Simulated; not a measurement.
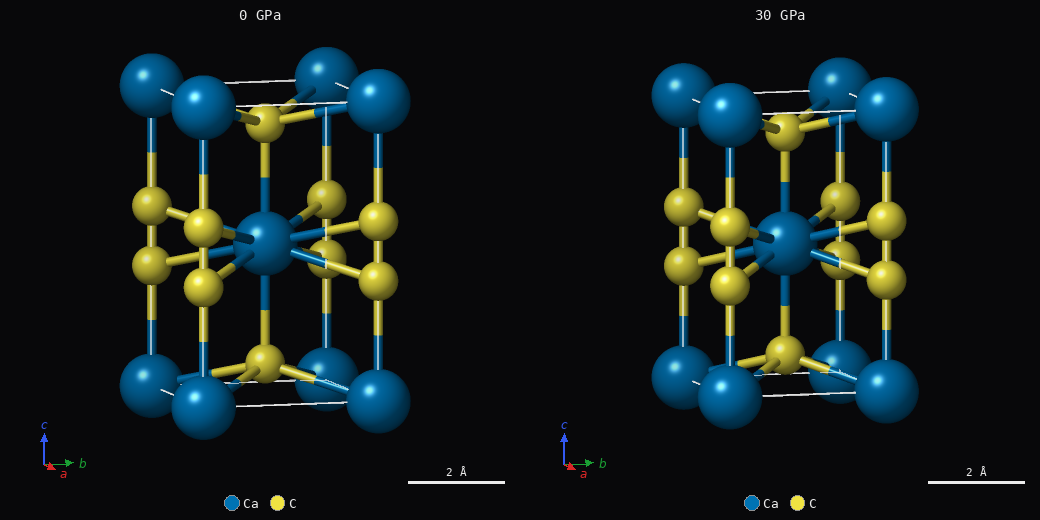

CaC₂, space group I4/mmm (No. 139), relaxed (cell and atoms) under a series of hydrostatic pressures; the conventional cell is drawn at the lowest and the highest, to one scale (sticks follow a distance rule). The start was a structure listed in the Materials Project. It needn't be the stable form of this composition.

Alike in all runs: unnamed code; functional PBEsol; potentials built-in PAW; cutoff 420 eV; k mesh 10 × 10 × 10 on the run's cell of 3 atoms; occupations fermi-dirac, width 0.05 eV; no spin polarisation; no spin-orbit coupling.

| pressure (GPa) | volume (Å³/atom) | a (Å) | c (Å) | gap (eV) |
| --- | --- | --- | --- | --- |
| 0.0 | 15.415 | 3.820 | 6.338 | 1.05 |
| 2.0 | 14.931 | 3.771 | 6.301 | 0.91 |
| 5.0 | 14.334 | 3.709 | 6.250 | 0.72 |
| 10.0 | 13.549 | 3.628 | 6.175 | 0.45 |
| 20.0 | ? | ? | ? | ? |
| 30.0 | 11.613 | 3.420 | 5.957 | metal |

### What equation of state do the given rows imply, and what volume does it predict for the missing row?

The fit gives V0 = 15.41 Å³/atom, B0 = 60 GPa and B0′ = 4.0, which puts the volume at 20.0 GPa at 12.42 Å³/atom. The run gave volume 12.425 Å³/atom; a 3.509 Å; c 6.054 Å; gap none (a metal).

### Which axis yields most up to 30 GPa?

The a axis: a −10.5 %, c −6.0 %, against −24.7 % in volume.

### How does the gap move over the whole range?

It closes: from 1.05 eV to a metal.

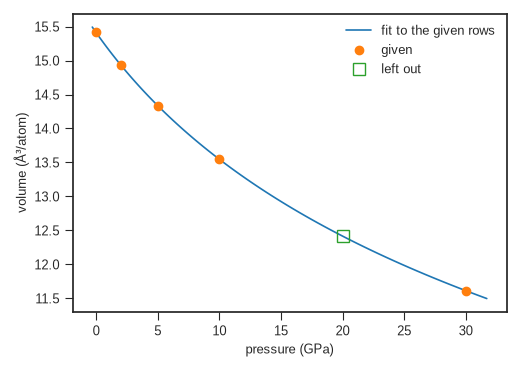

Volume against pressure, with the fit. The structure was kept in its own symmetry, so a change to another phase within this range wouldn't be seen. Gaps are the least found on the k-mesh, which can miss the band edges.

Caveat: the plane-wave basis is chosen anew once the cell has moved, so the energies of steps on either side of that aren't comparable; semilocal functionals give gaps below the measured ones.

Timing: 6 timed runs behind this (PBEsol cell relaxation; inputs of 3 atoms) took 4.8 to 6 s of wall time each (median 5.1 s), on 2 threads of AMD EPYC 9R45 (Zen 5). Launch command: `dft run input.yaml --threads 2 --pin off --max-ram 5632MiB --backend cpu --events-out ev --progress --plain --runs-dir out`. The hosts were shared with other jobs. The program was a development build.
